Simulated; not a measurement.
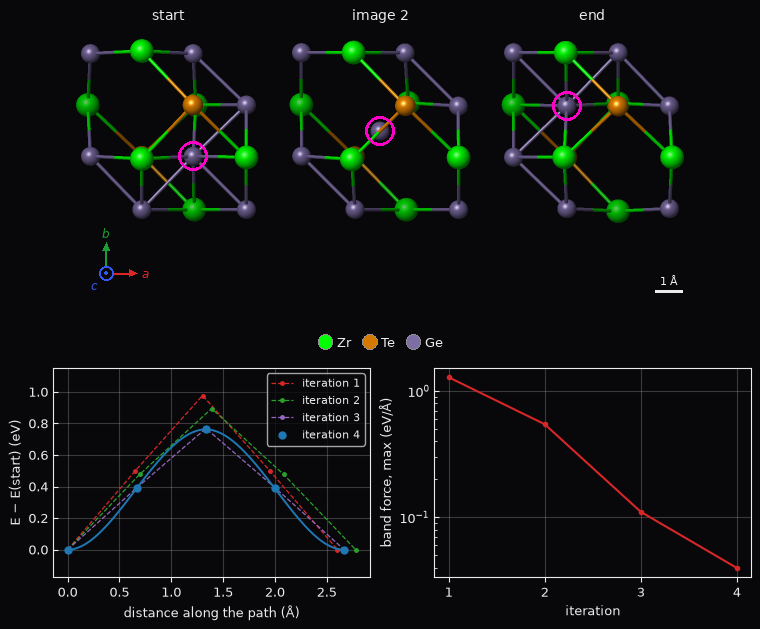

A nudged-elastic-band calculation for a defect cell of composition Zr8Ge7Te8 with a Ge vacancy (23 atoms in the cell). Images are numbered from 0 (start) to 4 (end). The plot follows the band through its iterations. The picture is a ball-and-stick view of the atoms within 4.3 Å of the middle of the path, seen along the c axis. The moving atom is ringed, with any periodic copies. Bonds to atoms that aren't drawn are left out.

All numbers below come from DFT, PAW plane waves, PBE. Run with plane-wave cutoff 420 eV; k-point mesh 2 × 2 × 2; Fermi-Dirac smearing 0.05 eV; 3 movable images; climbing image; force threshold 0.05 eV/Å; iteration limit 40.

Q: Did the band converge, and can the barrier be trusted?

A: The run is converged, with reservations. The band converged in 4 iterations. The largest component of the band force went from 1.3 to 0.04 eV/Å. The climbing image converged on the top of the path. Its curvatures weren't checked. The first iteration put the highest image at 0.98 eV. The barrier is about 0.76 eV in both directions, with image 2 at the top; the ends have the same energy.

Limits of the set-up: the k-point mesh may be coarse for a cell with partly filled bands; the periodic images lie only 7.7 Å apart, so the values are limited by the cell's size.

Cost: 8.1 min on 4 threads of Arm Neoverse V1, with other jobs on the host, peak memory 3.8 GiB.
